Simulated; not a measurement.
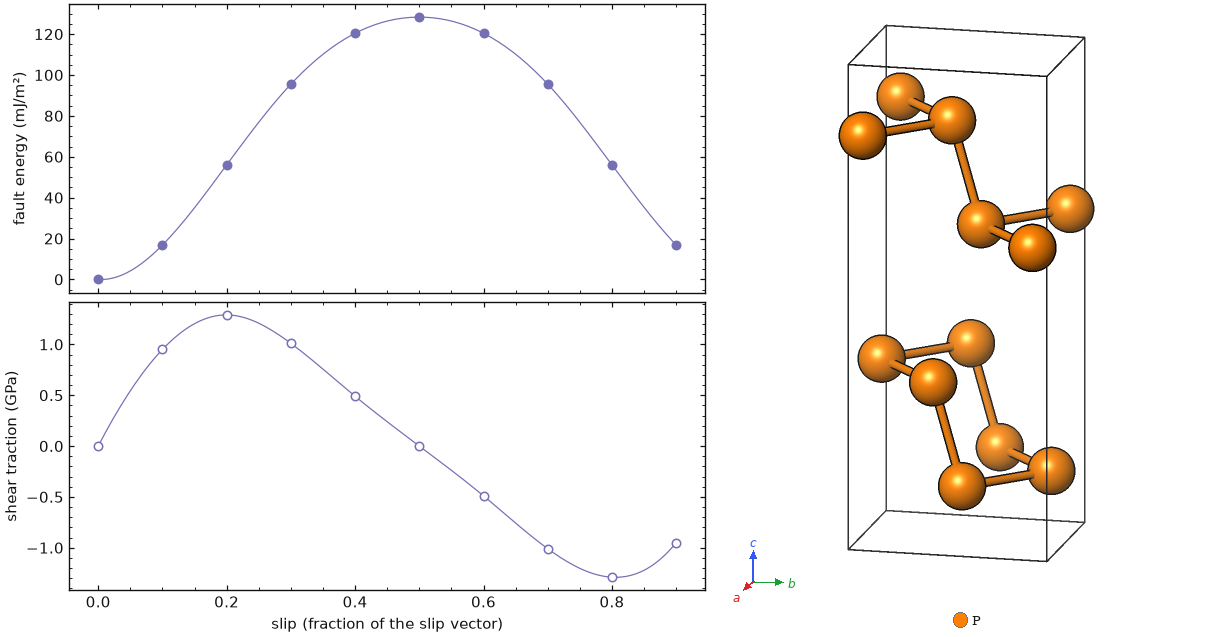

How it was computed, with an electronic-structure code: rigid slide of a crystal across a plane by tilting cell vector c, one fault a cell, unrelaxed, by plane-wave density functional theory with PAW datasets, free energies less that of the undisturbed cell; scalar-relativistic. Level: PBEsol, no spin polarisation.

wave cutoff 420 eV; k mesh 14×11×5; occupations Gaussian; smearing width 0.15 eV; k shift (0, 0, 0) (mesh steps); start relaxed; height of the cut 0 (fraction of cell vector c); slip vector (1, 0) (multiples of cell vectors a and b).

The given structure:
```yaml
crystal:
  lattice:
    - [-3.31741, 0.00000, 0.00000]
    - [0.00000, 0.00000, -4.19717]
    - [0.00000, -10.29071, 0.00000]
  atoms:
    - { symbol: P, position: [0.00000, 0.07287, 0.85528] }
    - { symbol: P, position: [0.50000, 0.07287, 0.35528] }
    - { symbol: P, position: [0.00000, 0.42713, 0.35528] }
    - { symbol: P, position: [0.50000, 0.42713, 0.85528] }
    - { symbol: P, position: [0.00000, 0.92713, 0.64472] }
    - { symbol: P, position: [0.50000, 0.92713, 0.14472] }
    - { symbol: P, position: [0.00000, 0.57287, 0.14472] }
    - { symbol: P, position: [0.50000, 0.57287, 0.64472] }
```

Caption: Fault energy and shear traction against slip for P, space group Cmce (No. 64). The cell is drawn beside the plot.

The points at slip 0.6, 0.7, 0.8 and 0.9 follow from computed ones by symmetry.

The highest fault energy among the points, a lower bound to the barrier to rigid slip along this vector, is 128 mJ/m² at slip 0.5; no local minimum, hence no metastable fault, shows among the points. The shear traction goes from 0.00 GPa at slip 0.0 to −0.95 GPa at 0.9, not monotonically, with a high of 1.29 GPa at 0.2 and a low of −1.29 GPa at 0.8. The spacing at cut is 2.98 Å.

Cost: 6 of the runs behind this (PBEsol single point; inputs of 8 atoms) needed 28 to 48 s of wall time each (median 39 s), on 2 threads of Intel Xeon at 2.7 GHz. Launch command: `dft run input.yaml --threads 2 --pin off --max-ram 5120MiB --backend cpu --events-out ev --progress --plain --runs-dir out`. The hosts were shared, so the times are rough. The program was a development build.
